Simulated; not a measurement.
Rb3Sb: geometry relaxation

The run: geometry relaxation of Rb3Sb (4 atoms in the cell). Method and program: DFT PBE, scalar-relativistic, plane waves, PAW, no spin polarisation.

The structure derives from a Materials Project entry. It belongs to a series of runs on one base structure; here: structure listed in a database for this formula (Fm-3m, No. 225).

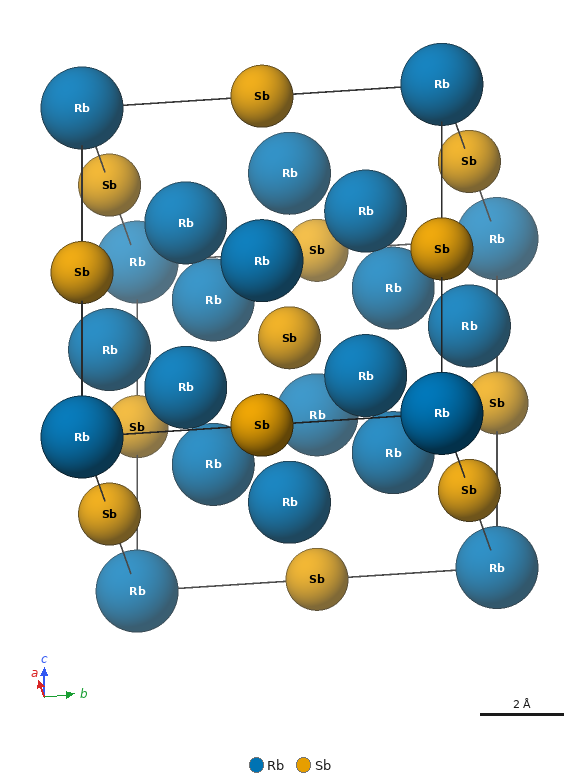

Fig. 1: The input geometry (spheres-only view of the cell 4 times as large as that of the calculation, set on its symmetry axes, seen at an oblique angle).

### Input file
```yaml
crystal:
  lattice:
    - [0.0, 4.4315862901, 4.4315862901]
    - [4.4315862901, 0.0, 4.4315862901]
    - [4.4315862901, 4.4315862901, 0.0]
  atoms:
    - { symbol: Rb, position: [0.0, 0.0, 0.0] }
    - { symbol: Rb, position: [0.75, 0.75, 0.75] }
    - { symbol: Rb, position: [0.25, 0.25, 0.25] }
    - { symbol: Sb, position: [0.5, 0.5, 0.5] }
basis:
  ecutwfc: 420
kpoints:
  mp_grid: { grid: [8, 8, 8] }
hamiltonian:
  xc: pbe
scf:
  occupations: { method: gaussian, width: 0.02 }
output:
  forces: true
  stress: true
  eigenvalues: true
relax:
  adjacent_minimum: "off"
  f_tol: 0.01
  max_steps: 80
  cell: { stress_tol: 0.05 }
```

Run on 1 thread of Arm Neoverse V1, 24 GiB of memory available, shared host.

Command:
```bash
dft run input.yaml --threads 1 --pin off --max-ram 2560MiB --backend cpu --events-out ev --progress --plain --runs-dir out
```

### Output
```
Engine: dft, aarch64-unknown-linux-gnu
Pseudopotentials: kind: paw
Pseudopotential: Rb, paw, valence charge 9, recommended cutoff 420 eV (normal), Rb.paw
Pseudopotential: Sb, paw, valence charge 15, recommended cutoff 420 eV (normal), Sb.paw
Functional definition: PBE
  parameter kappa = 0.804
  parameter beta = 0.06672455060314922
  exchange = pbe_x(kappa = kappa, mu = beta*pi^2/3)
  correlation = pbe_c(beta = beta)
Crystal: 4 atoms, lattice volume = 174.063 Å³
Basis set: ecut = 420 eV, 3479 PW (Γ), exchange–correlation on 90×90×90 points (8 copies of the dense FFT grid, shifted against one another)
Bands: 26, of which v1, the nominal top of the filled ones, is band 21 counted from 1 (20 counted from 0)
Symmetry: 48 space group operations
Space group: Fm-3m (ITA 225), of the structure as read, at distance tolerance 5.6e-5 Å
k-points: 29 of 512
Non-local potential: Rb, projectors of the file, l = 0: 3, l = 1: 2, l = 2: 2
Non-local potential: Sb, projectors of the file, l = 0: 2, l = 1: 2, l = 2: 2, l = 3: 2
PAW form: soft (Blöchl's): semilocal exchange-correlation on the pseudo side does not see the compensation charge
PAW one-centre angular grid: Rb, 110 points (default); XC on 64 Gauss nodes
PAW one-centre angular grid: Sb, 590 points (default); XC on 64 Gauss nodes
Initial density: superposition of atomic densities (neutral atoms: chi_scale 0, normalization atom), corrected by the library's trained network
Initial wavefunctions: pseudopotential atomic-orbital guess
Functional: x = pbe(κ = 0.804, μ = 0.2195149727645171), c = pbe(β = 0.06672455060314922)
SCF iter   1: F=—  HF=-16287.860996 eV  |F-HF|=—  |Δ(HF+E_count)|=         —  Δρ=7.42e-4  dr2=1.42e-3  ethr=1.77e-3  ⟨swp⟩=8.4  Hψ=3835  notcnv=0
preconditioner: auto → Resta (q_TF=auto, 2.153 Å⁻¹)  ε∞=2.5  [insulator: Δε(μ)=0.505 eV  Ē_g=11.904 eV  σ=0.020 eV  W_gap=1.00  n_scr=26 (ndim 8)  ℏωp=14.4 eV  f_vac=0.000  D(μ)=0.00/eV (n_scr^D=0)  ε∞_Penn≈2.5]
SCF iter   2: F=—  HF=-16287.860992 eV  |F-HF|=—  |Δ(HF+E_count)|=   3.43e-6  Δρ=4.14e-4  dr2=3.35e-4  ethr=3.39e-6  ⟨swp⟩=3.4  Hψ=2038  notcnv=0  defer=24
SCF iter   3: F=—  HF=-16287.861020 eV  |F-HF|=—  |Δ(HF+E_count)|=   2.76e-5  Δρ=2.08e-4  dr2=6.62e-5  ethr=7.99e-7  ⟨swp⟩=2.3  Hψ=1056  notcnv=0  defer=24
SCF iter   4: F=—  HF=-16287.861157 eV  |F-HF|=—  |Δ(HF+E_count)|=   1.37e-4  Δρ=4.78e-5  dr2=5.54e-6  ethr=1.58e-7  ⟨swp⟩=2.0  Hψ=1223  notcnv=0  defer=24
SCF iter   5: F=—  HF=-16287.861159 eV  |F-HF|=—  |Δ(HF+E_count)|=   2.32e-6  Δρ=1.01e-5  dr2=1.92e-7  ethr=1.32e-8  ⟨swp⟩=2.0  Hψ=1247  notcnv=0  defer=24
SCF iter   6: F=-16287.861159 eV  HF=-16287.861159 eV  |F-HF|=2.84e-9  |Δ(HF+E_count)|=   2.34e-7  Δρ=1.56e-6  dr2=1.04e-8  ethr=2.38e-10  ⟨swp⟩=10.2  Hψ=4048  notcnv=0
SCF 1 converged in 6 iterations: F = -16287.861159 eV  dr2 = 1.04e-8
  greatest PAW one-centre occupation: 0.995 electrons in one spin orbital (limit 2), on the Sb atom at site 3 (counted from 0), in its partial waves of l = 2
relax step   1: F+E_penalty+E_count = -16287.86115924 eV  Δ(F+E_penalty+E_count) = +0.000e0 eV  max|allowed force component| = 8.095e-18 eV/Å  Δτ_max = 0.0000 Å  P = +0.414 GPa  Ω = 174.063 Å³  (6 SCF iters, dr2 threshold 1.00e-7 eV, accepted)
Crystal: 4 atoms, lattice volume = 176.194 Å³
Initial density: handed on by an earlier stage of this run
Initial wavefunctions: those handed on with the density
iter 1 solved again at ethr=1.56e-7 eV; its pass at ethr=3.10e-3 eV (dr2=6.57e-5 eV) is discarded
SCF iter   1: F=—  HF=-16287.865607 eV  |F-HF|=—  |Δ(HF+E_count)|=         —  Δρ=2.20e-4  dr2=1.41e-4  ethr=1.56e-7  ⟨swp⟩=3.0  Hψ=4708  notcnv=0
eigensolver tolerance schedule calibrated: the retry pair's looser diagonalisation under-reported the residual by θ = 0.53 (0.12/decade); ethr = c·dr2/N_el runs at the constant in force after the calibration composes with the one it found (an armed cap, an earlier calibration), c = 6.5e-2
preconditioner: auto → Resta (q_TF=auto, 2.148 Å⁻¹)  ε∞=2.4  [insulator: Δε(μ)=0.480 eV  Ē_g=11.887 eV  σ=0.020 eV  W_gap=1.00  n_scr=26 (ndim 8)  ℏωp=14.3 eV  f_vac=0.000  D(μ)=0.00/eV (n_scr^D=0)  ε∞_Penn≈2.4]
SCF iter   2: F=—  HF=-16287.865582 eV  |F-HF|=—  |Δ(HF+E_count)|=   2.49e-5  Δρ=1.06e-4  dr2=2.16e-5  ethr=1.56e-7  ⟨swp⟩=2.0  Hψ=1276  notcnv=0
SCF iter   3: F=—  HF=-16287.865586 eV  |F-HF|=—  |Δ(HF+E_count)|=   3.52e-6  Δρ=4.50e-5  dr2=4.80e-6  ethr=3.34e-8  ⟨swp⟩=2.4  Hψ=971  notcnv=0
SCF iter   4: F=-16287.865588 eV  HF=-16287.865587 eV  |F-HF|=4.63e-8  |Δ(HF+E_count)|=   1.71e-6  Δρ=4.88e-6  dr2=5.15e-8  ethr=6.18e-10  ⟨swp⟩=4.5  Hψ=4027  notcnv=0
SCF 2 converged in 4 iterations: F = -16287.865588 eV  dr2 = 5.15e-8
relax step   2: F+E_penalty+E_count = -16287.86558750 eV  Δ(F+E_penalty+E_count) = -4.428e-3 eV  max|allowed force component| = 1.619e-16 eV/Å  Δτ_max = 0.0000 Å  P = +0.264 GPa  Ω = 176.194 Å³  energy of the carried Pulay correction = -7.180e-5 eV  (4 SCF iters, dr2 threshold 4.00e-7 eV, accepted)
Crystal: 4 atoms, lattice volume = 180.059 Å³
Basis set: ecut = 420 eV, 3527 PW (Γ), exchange–correlation on 90×90×90 points (8 copies of the dense FFT grid, shifted against one another)
iter 1 solved again at ethr=7.36e-7 eV; its pass at ethr=3.10e-3 eV (dr2=3.09e-4 eV) is discarded
SCF iter   1: F=—  HF=-16287.868738 eV  |F-HF|=—  |Δ(HF+E_count)|=         —  Δρ=3.93e-4  dr2=4.78e-4  ethr=7.36e-7  ⟨swp⟩=2.2  Hψ=4769  notcnv=0
preconditioner: auto → Resta (q_TF=auto, 2.141 Å⁻¹)  ε∞=2.4  [insulator: Δε(μ)=0.428 eV  Ē_g=11.864 eV  σ=0.020 eV  W_gap=1.00  n_scr=26 (ndim 8)  ℏωp=14.1 eV  f_vac=0.000  D(μ)=0.00/eV (n_scr^D=0)  ε∞_Penn≈2.4]
SCF iter   2: F=—  HF=-16287.868661 eV  |F-HF|=—  |Δ(HF+E_count)|=   7.62e-5  Δρ=1.87e-4  dr2=7.08e-5  ethr=7.36e-7  ⟨swp⟩=2.0  Hψ=1276  notcnv=0
SCF iter   3: F=—  HF=-16287.868749 eV  |F-HF|=—  |Δ(HF+E_count)|=   8.75e-5  Δρ=8.51e-5  dr2=1.78e-5  ethr=1.68e-7  ⟨swp⟩=1.0  Hψ=755  notcnv=0
SCF iter   4: F=—  HF=-16287.868755 eV  |F-HF|=—  |Δ(HF+E_count)|=   6.43e-6  Δρ=8.91e-6  dr2=1.96e-7  ethr=4.25e-8  ⟨swp⟩=3.0  Hψ=1236  notcnv=0
SCF iter   5: F=-16287.868756 eV  HF=-16287.868756 eV  |F-HF|=9.09e-9  |Δ(HF+E_count)|=   1.71e-7  Δρ=2.54e-6  dr2=1.04e-8  ethr=4.15e-10  ⟨swp⟩=7.2  Hψ=3779  notcnv=0
SCF 3 converged in 5 iterations: F = -16287.868756 eV  dr2 = 1.04e-8
relax step   3: F+E_penalty+E_count = -16287.86875556 eV  Δ(F+E_penalty+E_count) = -3.168e-3 eV  max|allowed force component| = 4.163e-17 eV/Å  Δτ_max = 0.0000 Å  P = +0.014 GPa  Ω = 180.059 Å³  energy of the carried Pulay correction = -1.998e-4 eV  (5 SCF iters, dr2 threshold 1.74e-7 eV, accepted)
Initial wavefunctions: pseudopotential atomic-orbital guess (no wavefunctions were taken with the density)
iter 1 solved again at ethr=4.31e-7 eV; its pass at ethr=3.10e-3 eV (dr2=1.81e-4 eV) is discarded
SCF iter   1: F=—  HF=-16287.868855 eV  |F-HF|=—  |Δ(HF+E_count)|=         —  Δρ=1.23e-5  dr2=3.67e-8  ethr=4.31e-7  ⟨swp⟩=4.0  Hψ=6466  notcnv=0
eigensolver tolerance schedule: the retry pair's looser diagonalisation over-reported the residual by 4925.20 of it (diagonalisation noise at 2.17 of the residual, at the tolerance the schedule requests for it); recorded, not acted on — ethr = c·dr2/N_el stays at c = 1.0e-1
preconditioner: auto → Resta (q_TF=auto, 2.141 Å⁻¹)  ε∞=2.4  [insulator: Δε(μ)=0.420 eV  Ē_g=11.858 eV  σ=0.020 eV  W_gap=1.00  n_scr=26 (ndim 8)  ℏωp=14.1 eV  f_vac=0.000  D(μ)=0.00/eV (n_scr^D=0)  ε∞_Penn≈2.4]
SCF iter   2: F=—  HF=-16287.868942 eV  |F-HF|=—  |Δ(HF+E_count)|=   8.63e-5  Δρ=6.24e-6  dr2=1.01e-8  ethr=8.74e-11  ⟨swp⟩=3.2  Hψ=1748  notcnv=0
SCF iter   3: F=—  HF=-16287.868942 eV  |F-HF|=—  |Δ(HF+E_count)|=   8.57e-8  Δρ=6.26e-7  dr2=1.44e-9  ethr=2.40e-11  ⟨swp⟩=2.4  Hψ=1261  notcnv=0
SCF iter   4: F=—  HF=-16287.868942 eV  |F-HF|=—  |Δ(HF+E_count)|=  8.00e-11  Δρ=2.56e-7  dr2=1.03e-10  ethr=3.42e-12  ⟨swp⟩=2.0  Hψ=1276  notcnv=0
SCF iter   5: F=-16287.868942 eV  HF=-16287.868942 eV  |F-HF|=9.09e-12  |Δ(HF+E_count)|=  1.35e-10  Δρ=6.78e-8  dr2=1.10e-11  ethr=1.00e-12  ⟨swp⟩=5.1  Hψ=2809  notcnv=0
SCF 4 converged in 5 iterations: F = -16287.868942 eV  dr2 = 1.10e-11
relax step   4: F+E_penalty+E_count = -16287.86894188 eV  Δ(F+E_penalty+E_count) = -1.863e-4 eV  max|allowed force component| = 4.395e-17 eV/Å  Δτ_max = 0.0000 Å  P = +0.013 GPa  Ω = 180.059 Å³  stress off target by 1.34e-2 GPa  SCF on the basis re-selected at this cell (its energy is not comparable with the rows above)  (5 SCF iters)
```

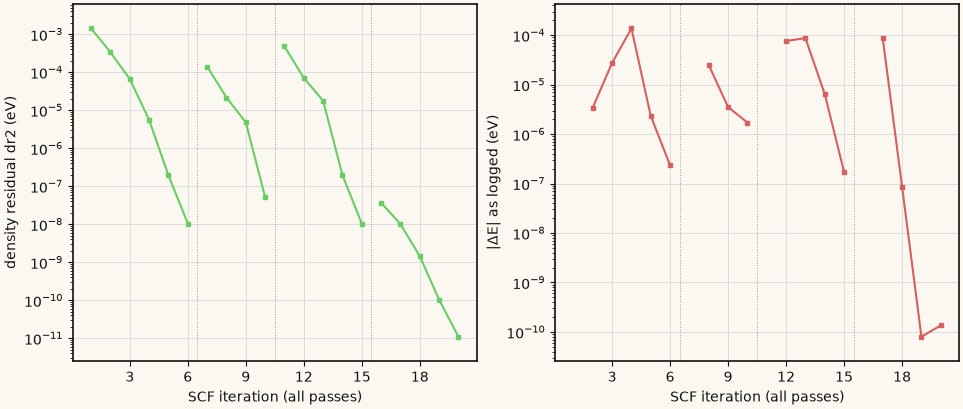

Fig. 2: Convergence of the self-consistent field: density residual dr2 and size of the energy change against the SCF iteration. The dotted lines part the SCF passes of the relaxation: geometry steps, rejected trials and re-solves on a re-selected basis. The passes take 6, 4, 5 and 5 iterations.

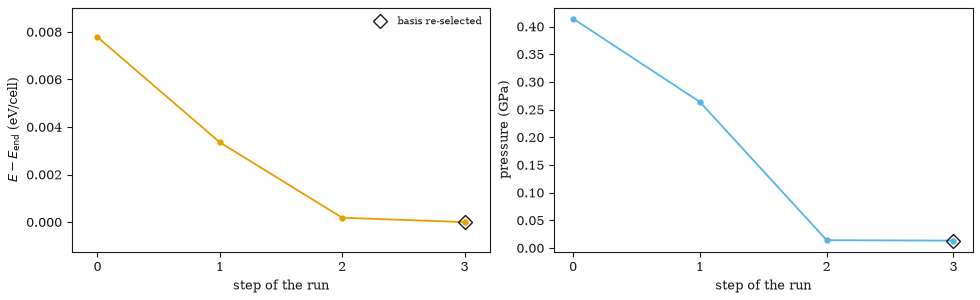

Fig. 3: Progress of the relaxation, step by step (the first geometry is step 0 here and step 1 in the log).

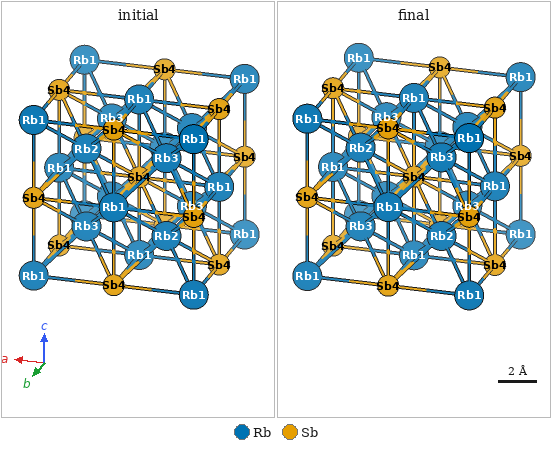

Fig. 4: Before (left) and after (right) the relaxation, at one scale (ball-and-stick view of the cell 4 times as large as that of the calculation, set on its symmetry axes, seen at an oblique angle). No atom moves by more than 0.005 Å relative to the cell. Cell: a = b = c 8.863 → 8.964 Å (+1.1 %). Volume +3.4 %. Among the contacts that change: Rb1–Sb4 4.432 → 4.482 Å, Rb1–Rb2 3.838 → 3.881 Å, Rb2–Sb4 3.838 → 3.881 Å. The space group stays Fm-3m (No. 225). The energy falls by 7.6 meV per cell of the calculation in 2 geometry steps. All forces vanish by symmetry, so only the cell relaxes. Pressure: 0.41 GPa at the start and 0.01 GPa at the end. A last SCF at the same geometry on a re-selected plane-wave basis shifts the energy by −0.2 meV per cell of the calculation. (Atoms are counted from 1 in the order of the input.)

```
basis re-selected at this cell: Δ(F+E_penalty+E_count) = -1.863e-4 eV, ΔP = -0.001 GPa vs the last step (what re-selecting the basis moved, of the pressure what is left beyond the Pulay correction that the steps carried, after the strain that the cell walked since its last selection, with what the two solves' SCF thresholds leave and, on support functions, any second-order correction that the steps lacked; it is no measure of the basis error at this ecutwfc). This SCF's stress stands 1.34e-2 GPa from its target on what of the cell is left free (relax.cell.stress_tol is 5.00e-2 GPa) and its largest allowed force component is 4.39e-17 eV/Å (relax.f_tol is 1.00e-2 eV/Å): within both
SCF converged after 5 iterations
Free energy (F): -16287.868942 eV
Harris-Foulkes:  -16287.868942 eV  (|F-HF|=9.09e-12)
Internal energy: -16287.868942 eV  (E = F + TS)
E sigma→0 (E₀):  -16287.868942 eV
Fermi energy:    5.014040 eV
--- Per-component energies (eV) ---
  E_band       = -466.589618
  E_kinetic    = 783.743136
  E_local      = -3652.741961  (includes V_loc(G=0)·N_el)
  E_nonlocal   = 882.622129
  E_hartree    = 1316.911421
  E_xc         = -529.855663
  E_vxc        = -506.622421  (∫ρ·V_xc dr)
  E_paw        = -12430.435025  (= ΣΔE_a)
  E_vpaw       = -607.413418  (= ΣTr[D̂ρ^β])
  E_aug_tail   = -0.000004  (compensation charges beyond the density's cutoff)
  E_ewald      = -2658.112976
  E_smearing   = -0.000000  (= −TS)
  E_closure    = -0.000000  (closes the sum)
  Σ components = -16287.868942   (vs F -16287.868942, Δ=0.00e0)
--- Forces (eV/Å), atoms counted from 1 ---
  atom   1  Rb    -0.00000000     0.00000000    -0.00000000
  atom   2  Rb     0.00000000     0.00000000    -0.00000000
  atom   3  Rb    -0.00000000    -0.00000000     0.00000000
  atom   4  Sb     0.00000000    -0.00000000     0.00000000
  max |Σ_I F_I| component: 1.39e-17 eV/Å
--- Stress (GPa, compression-positive) ---
        0.013386      -0.000000      -0.000000
       -0.000000       0.013386      -0.000000
       -0.000000      -0.000000       0.013386
  P = ⅓ Tr σ = 0.0134 GPa (0.134 kbar)
--- Band table (eV; the first three rows and the last of 29) ---
  k-point 0: bands = ["-23.6821", "-22.7047", "-22.6867", "-22.1548", "-22.1548", "-22.1548", "-22.1513", "-22.1513", "-7.8118", "-7.8118", "-7.8118", "-6.9010", "-6.9010", "-6.9010", "-6.7368", "-6.7368", "-6.7368", "-2.3628", "4.6720", "4.6720", "4.6720", "5.2233", "7.0845", "7.0845", "8.3734", "8.3734"]
  k-point 1: bands = ["-23.6818", "-22.7042", "-22.6876", "-22.1548", "-22.1548", "-22.1548", "-22.1513", "-22.1513", "-7.8146", "-7.8146", "-7.8139", "-6.8940", "-6.8940", "-6.8881", "-6.7541", "-6.7411", "-6.7411", "-2.3381", "4.3141", "4.6591", "4.6591", "5.7598", "7.2101", "7.2101", "8.1780", "8.3731"]
  k-point 2: bands = ["-23.6812", "-22.7028", "-22.6899", "-22.1548", "-22.1548", "-22.1546", "-22.1513", "-22.1513", "-7.8213", "-7.8213", "-7.8182", "-6.8758", "-6.8758", "-6.8588", "-6.7937", "-6.7531", "-6.7531", "-2.2813", "3.9781", "4.6337", "4.6337", "6.5112", "7.5393", "7.5393", "7.9563", "8.3881"]
  k-point 28: bands = ["-23.6796", "-22.6974", "-22.6974", "-22.1548", "-22.1545", "-22.1545", "-22.1513", "-22.1513", "-7.8602", "-7.8212", "-7.8212", "-6.9379", "-6.8681", "-6.7980", "-6.7980", "-6.7462", "-6.7444", "-2.1813", "4.2372", "4.2372", "4.6246", "6.5110", "7.6662", "7.6662", "8.5170", "8.8793"]
--- Relaxed structure (3 steps of the walk, 3 accepted, 1 SCFs on fresh bases) ---
  F+E_penalty+E_count = -16287.86894188 eV   max|allowed force component| = 4.395e-17 eV/Å   (the final SCF, on the basis selected at the relaxed cell)
  cell:  # Å, volume = 180.0588 Å³
    - [-3.885221175082887e-34, 4.481892472395478, 4.481892472395478]
    - [4.481892472395478, -8.853208907156087e-34, 4.481892472395478]
    - [4.481892472395478, 4.481892472395478, 9.044285358389672e-34]
  atoms:
    - { symbol: Rb, position: [6.898009070222588e-35, -3.2650953515327603e-35, -1.0768590041536983e-34] }
    - { symbol: Rb, position: [0.75, 0.75, 0.75] }
    - { symbol: Rb, position: [0.25, 0.25, 0.25] }
    - { symbol: Sb, position: [0.5, 0.5, 0.5] }
```

### Trajectory as extended XYZ (Å, eV, eV/Å), 4 frames, from step=1 to step=4
```
4
Lattice="0.0000 4.4316 4.4316 4.4316 0.0000 4.4316 4.4316 4.4316 0.0000" Properties=species:S:1:pos:R:3:forces:R:3 step=1 energy=-16287.86116 pressure_GPa=0.41
Rb    0.0000    0.0000    0.0000    0.0000   0.0000   0.0000
Rb    6.6474    6.6474    6.6474    0.0000   0.0000   0.0000
Rb    2.2158    2.2158    2.2158    0.0000   0.0000   0.0000
Sb    4.4316    4.4316    4.4316    0.0000   0.0000   0.0000
4
Lattice="0.0000 4.4496 4.4496 4.4496 0.0000 4.4496 4.4496 4.4496 0.0000" Properties=species:S:1:pos:R:3:forces:R:3 step=2 energy=-16287.86559 pressure_GPa=0.26
Rb    0.0000    0.0000    0.0000    0.0000   0.0000   0.0000
Rb    6.6744    6.6744    6.6744    0.0000   0.0000   0.0000
Rb    2.2248    2.2248    2.2248    0.0000   0.0000   0.0000
Sb    4.4496    4.4496    4.4496    0.0000   0.0000   0.0000
4
Lattice="0.0000 4.4819 4.4819 4.4819 0.0000 4.4819 4.4819 4.4819 0.0000" Properties=species:S:1:pos:R:3:forces:R:3 step=3 energy=-16287.86876 pressure_GPa=0.01
Rb    0.0000    0.0000    0.0000    0.0000   0.0000   0.0000
Rb    6.7228    6.7228    6.7228    0.0000   0.0000   0.0000
Rb    2.2409    2.2409    2.2409    0.0000   0.0000   0.0000
Sb    4.4819    4.4819    4.4819    0.0000   0.0000   0.0000
4
Lattice="0.0000 4.4819 4.4819 4.4819 0.0000 4.4819 4.4819 4.4819 0.0000" Properties=species:S:1:pos:R:3:forces:R:3 step=4 energy=-16287.86894 pressure_GPa=0.01
Rb    0.0000    0.0000    0.0000    0.0000   0.0000   0.0000
Rb    6.7228    6.7228    6.7228    0.0000   0.0000   0.0000
Rb    2.2409    2.2409    2.2409    0.0000   0.0000   0.0000
Sb    4.4819    4.4819    4.4819    0.0000   0.0000   0.0000
```

### Summary

| quantity | value |
| --- | --- |
| outcome | converged |
| space group (tolerance 0.01 Å) | Fm-3m (225) |
| electrons treated | 42 |
| free energy | −16287.8689 eV |
| Fermi energy | 5.014 eV |
| gap on the k-point mesh | 0.42 eV |
| pressure | 0.01 GPa |
| final volume | 180.06 Å³ |
| largest force (length of the vector) at the end | under 0.001 eV/Å |
| final cell | a = 6.338 Å, b = 6.338 Å, c = 6.338 Å, α = 60.00°, β = 60.00°, γ = 60.00° |
| wall time | 28 s |
| peak memory | 0.46 GiB |
